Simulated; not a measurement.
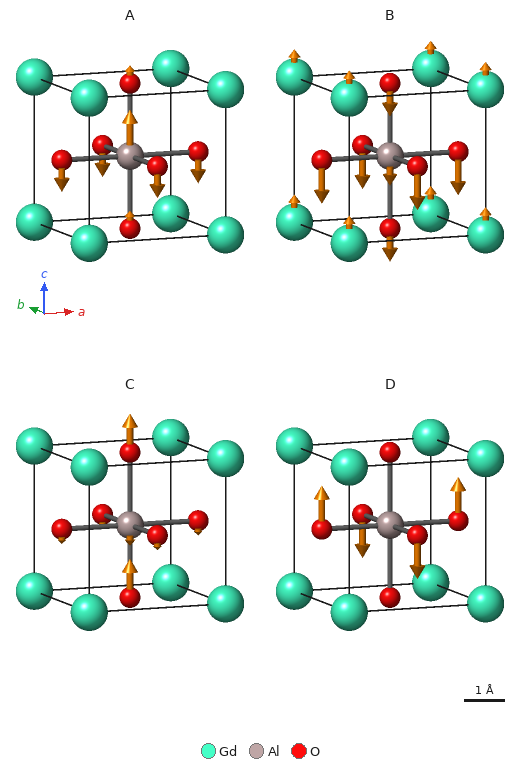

Four optical modes of solid GdAlO₃ at the zone centre, in no order (one member of each degenerate set). The orange arrows are the displacements of the atoms (eigenvector over the root of the mass), of arbitrary overall length and sign. Style: ball-and-stick. Shown: the cell of the calculation, slightly off an axis. Only the shorter bonds are drawn.

Level of theory: DFT PBE, scalar-relativistic, plane waves, PAW. Settings: plane-wave cutoff 420 eV; k-point mesh 8 × 8 × 8; occupations gaussian; smearing width 0.02 eV; collinear spin.

Frequencies are those without the non-analytic (LO–TO) term.

**Rank the modes by frequency, softest first.**

B (40i cm⁻¹), D (228 cm⁻¹), A (413 cm⁻¹), C (723 cm⁻¹). B, T₁u: All motion is along c; the kinetic energy is shared as O 58 %, Gd 31 %, Al 11 %. D, T₂u: The Gd and Al atoms stay at rest; all motion is along c; atoms of one kind move against one another, with no net shift of their sublattice. A, T₁u: All motion is along c; the kinetic energy is shared as Al 63 %, O 36 %, Gd 1 %. C, T₁u: The Gd atoms stay at rest; all motion is along c; it stretches short Al–O bonds (1.87 Å); the kinetic energy is shared as O 86 %, Al 14 %.

Time and hardware: the PBE phonon run behind this needed 6.4 min (wall time) on one thread of AMD EPYC 9R45 (Zen 5), with a peak memory of 1.7 GiB. Command: `dft run input.yaml --threads 1 --pin off --max-ram 2560MiB --backend cpu --events-out ev --progress --plain --runs-dir out`. The host was shared, so the time is rough. The program was a development build.
